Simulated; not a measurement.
The coordinates of a crystal:

```
Ge
1.0
     5.93000    0.00000    0.00000
     0.00000    5.93000    0.00000
     0.00000    0.00000    6.98000
Ge
12
Cartesian
  0.5408 0.5408 0.0000
  2.4242 3.5058 5.2350
  5.3892 5.3892 3.4900
  3.5058 2.4242 1.7450
  1.0259 2.2439 1.7352
  0.7211 3.9909 6.9702
  4.9041 3.6861 5.2252
  5.2089 1.9391 3.4802
  3.9909 0.7211 0.0098
  3.6861 4.9041 1.7548
  1.9391 5.2089 3.4998
  2.2439 1.0259 5.2448
```

Q: What would you see if this were drawn?

A: The element is germanium. Space group P4_32_12 (No. 96), lattice primitive tetragonal. The cell holds twelve atoms. Around each Ge lie four Ge at 2.48 to 2.49 Å. The bonds build a three-dimensional framework.

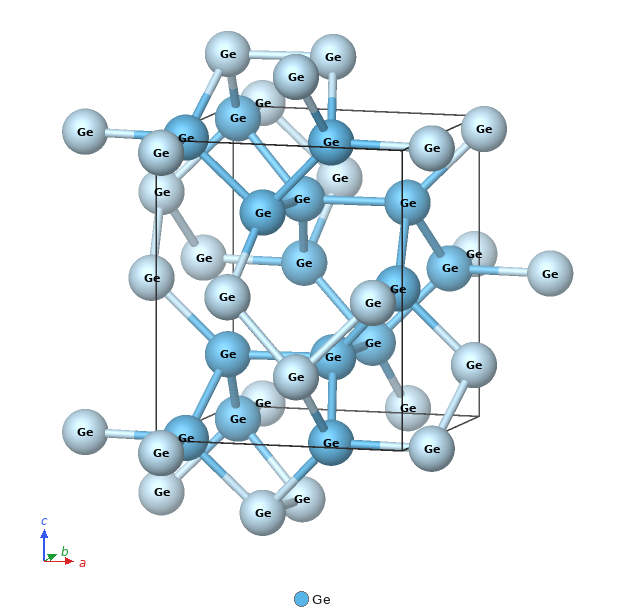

Crystal structure, ball-and-stick style, seen slightly off an axis. The conventional unit cell is outlined; an atom on or near a face, edge or corner is repeated at each equivalent position. Neighbours across the faces are drawn wherever a bond reaches them, in fainter colours.

The cell started as a structure as deposited in the Crystallography Open Database. Earlier steps of the study, as a rule a relaxation of our own, may have changed the cell and positions, so they can lie some per cent off the listed ones. An electronic-structure calculation with the program was run on it.

Time and hardware: the r2SCAN single point behind this (12 atoms in its input) needed 34 s of wall time on 2 threads of virtual AMD Turin (Zen 5), with a peak memory of 1.2 GiB. Command: `dft run input.yaml --threads 2 --pin off --max-ram 5120MiB --backend cpu --events-out ev --progress --plain --runs-dir out`. The host was shared, and the program was a development build.
